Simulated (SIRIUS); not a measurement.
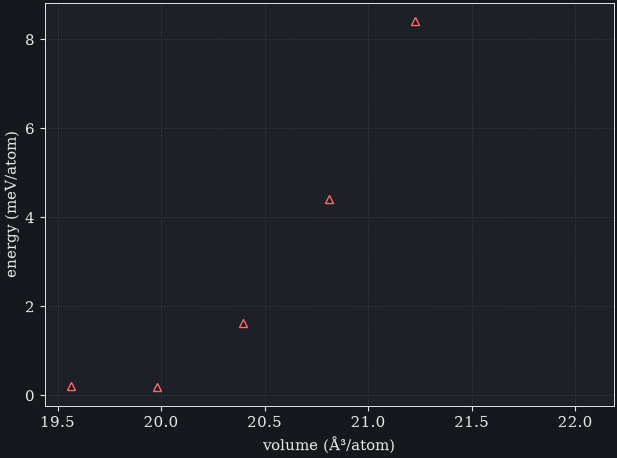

The picture above shows the energy against volume for LiBr, space group Fm-3m (No. 225).

Cell as given: a = 3.890 Å, b = 3.890 Å, c = 3.890 Å, α = 60.00°, β = 60.00°, γ = 60.00°; 2 atoms.

Method: all-electron LAPW DFT, no spin polarisation; energies at scaled volumes of the given cell, shape and fractions fixed, counted from the fit's minimum, third-order Birch-Murnaghan fit (SIRIUS 7.12.0). Level: PBEsol.

k mesh 8×8×8; occupations Fermi–Dirac; smearing width 0.05 eV; potentials all electron FP LAPW; program settings basis apw+lo standard, gk cutoff 3.5 1/bohr, pw cutoff 20 1/bohr.

The points at volume 21.64 Å³/atom and 22.06 Å³/atom are left out of the plot. What values does the calculation give there?

```tsv
volume (Å³/atom)	energy (meV/atom)
21.64	13.38
22.06	19.39
```

The PBEsol equation of state behind this (2 atoms in its input) took 3.9 min of wall time on one thread of Arm Neoverse V2. The host was shared with other jobs, which can slow a run.
